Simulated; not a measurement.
System: SiC, space group P6_3mc (No. 186).

Input of the run:
```
crystal:
  lattice:
    - [3.076, 0.0, 0.0]
    - [-1.538, 2.663894142, 0.0]
    - [0.0, 0.0, 5.048]
  atoms:
    - { symbol: Si, position: [0.6666666667, 0.3333333333, 0.5] }
    - { symbol: Si, position: [0.3333333333, 0.6666666667, 0.0] }
    - { symbol: C, position: [0.6666666667, 0.3333333333, 0.885] }
    - { symbol: C, position: [0.3333333333, 0.6666666667, 0.385] }
hamiltonian:
  xc: pbesol
  pseudopotentials: { kind: paw }
kpoints:
  mp_grid: { grid: [7, 7, 4] }
scf:
  occupations: { method: fixed }
phonons:
  method: dfpt
  dielectric: true
  rigid_motions: translations
```

Run as:
```bash
dft run input.yaml --threads 2 --pin off --max-ram 5632MiB --backend cpu --events-out ev --progress --plain --runs-dir out
```

Calculation: Born effective charges by linear response at the zone centre, in units of the proton charge, Cartesian axes of the given cell; plane-wave DFT, no spin polarisation. Level: PBEsol.

k mesh 7×7×4; occupations fixed; potentials built-in PAW; wave cutoff 420 eV; density cutoff 1680 eV; program settings xc grid level 2, xc grid task dfpt_response.

Predict the mean Born effective charge of each atom. The cases: Si 1; Si 2; C 1; C 2.

All are equal in size, 2.77 e, and the charges add up to 0.00 e. Si 1, Si 2, C 1 and C 2 are equally anisotropic; for Si 1: its diagonal components run from 2.69 to 2.93 e. The Born charge xx, in e, is 2.686 for Si 1, 2.686 for Si 2, −2.686 for C 1 and −2.686 for C 2. The Born charge zz, in e, is 2.931 for Si 1, 2.931 for Si 2, −2.931 for C 1 and −2.931 for C 2.

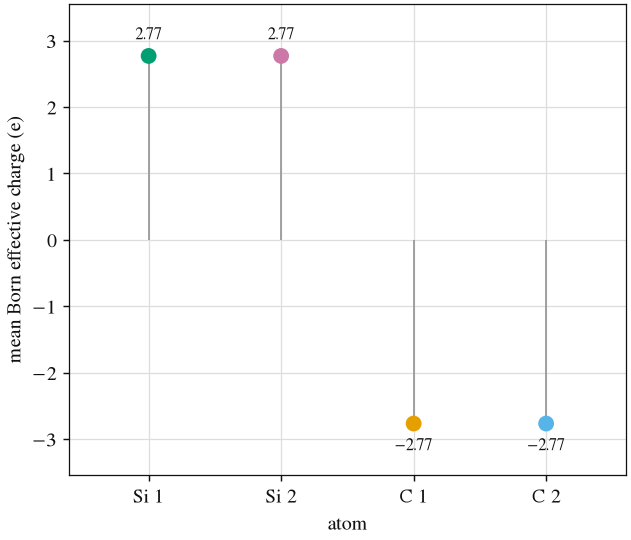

Timing: the PBEsol phonon run behind this took 54 s (wall time) on 2 threads of Intel Xeon at 2.5 GHz (Skylake/Cascade Lake), with a peak memory of 0.55 GiB. The host was shared with other jobs. The program was a development build.
